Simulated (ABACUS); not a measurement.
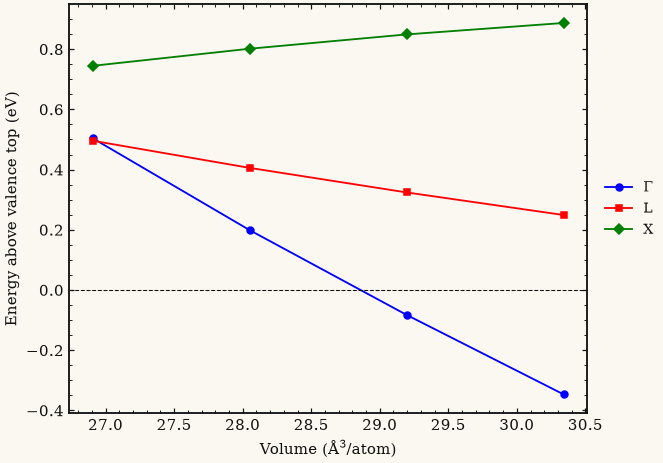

Lowest conduction level at each named k point, counted from the valence-band top at Γ. A negative value at Γ means that the s-like level, then filled, lies under the p-like triplet: the bands are inverted and there is no gap.

System: zincblende GaSb, space group F-43m, 2 atoms in the primitive cell. The cell is scaled uniformly. Level of theory: SOGGA, PseudoDojo NC SR 0.4 PBEsol stringent, no spin polarisation, no spin-orbit coupling, 6×6×6 k mesh, 1551 eV cutoff, Fermi-Dirac smearing of 0.05 eV; code ABACUS 3.10.1.

How does each level move from 26.91 Å³/atom to 30.34 Å³/atom?

Γ falls by 0.85 eV, L falls by 0.25 eV and X rises by 0.15 eV.

What are the deformation potentials dE/d ln V?

Straight lines against ln V have slopes of −7.1 eV at Γ, −2.1 eV at L and +1.2 eV at X.

Where does the gap at Γ close?

The gap at Γ closes near 28.86 Å³/atom, by interpolation; on the side of negative values the bands are inverted.

The values:
| volume | Γ (eV) | L (eV) | X (eV) |
| --- | --- | --- | --- |
| 26.91 Å³/atom | 0.50 | 0.50 | 0.74 |
| 28.05 Å³/atom | 0.20 | 0.41 | 0.80 |
| 29.20 Å³/atom | −0.08 | 0.32 | 0.85 |
| 30.34 Å³/atom | −0.35 | 0.25 | 0.89 |

The potentials were made for another functional. Spin-orbit coupling is left out, which matters for Sb. LDA, GGA and most meta-GGA functionals understate gaps. Measured GaSb has a positive gap at its own volume; this functional understates it.

Time and hardware: 4 timed runs behind this (SOGGA equation of state; inputs of 2 atoms) needed 30 to 39 s of wall time each, on 4 MPI ranks of Intel Xeon Platinum 8375C (Ice Lake). Launch command: `OMP_NUM_THREADS=1 mpirun -np 4 abacus > log`. The hosts were shared, so the times are rough.
